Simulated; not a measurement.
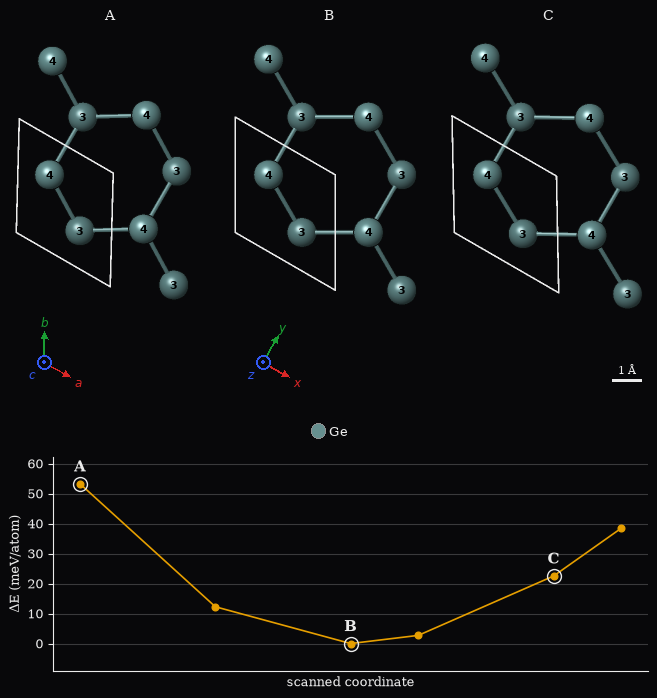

Frames of a one-coordinate scan of solid Ge (P6_3/mmc). x, y and z are the Cartesian axes of the input. A ball-and-stick model of the cell of the calculation, repeated 2 × 2 × 1 with one cell outlined, seen along the c axis.

Level of theory: DFT r2SCAN, scalar-relativistic, plane waves, PAW. Set-up: plane-wave cutoff 500 eV; k-point mesh 12 × 12 × 6; occupations gaussian; smearing width 0.03 eV; no spin polarisation. Energies (free energies at the smearing named) are counted from the relaxed crystal.

Q: What is being scanned?

A: The cell is strained along x alone, with the atoms kept at their fractional coordinates. In the frames the strain is −0.06 (A), 0.00 (B), 0.045 (C). Of the computed points the lowest is at the strain 0.00, 0.0 meV/atom. The end points stand at 53.2 meV/atom (−0.06) and 38.4 meV/atom (0.06). The distortion takes the space group from P6_3/mmc to Cmcm. At the strain −0.06 the cell of the drawing goes a 3.996 → 3.756 Å, b 3.996 → 3.937 Å, γ 120.0° → 118.5°.

Cost: 6 of the runs behind this (r2SCAN single point; inputs of 4 atoms) took 38 to 81 s of wall time each (median 64 s), on one thread of Arm Neoverse V1. The hosts were shared, so the times are rough. The program was a development build.
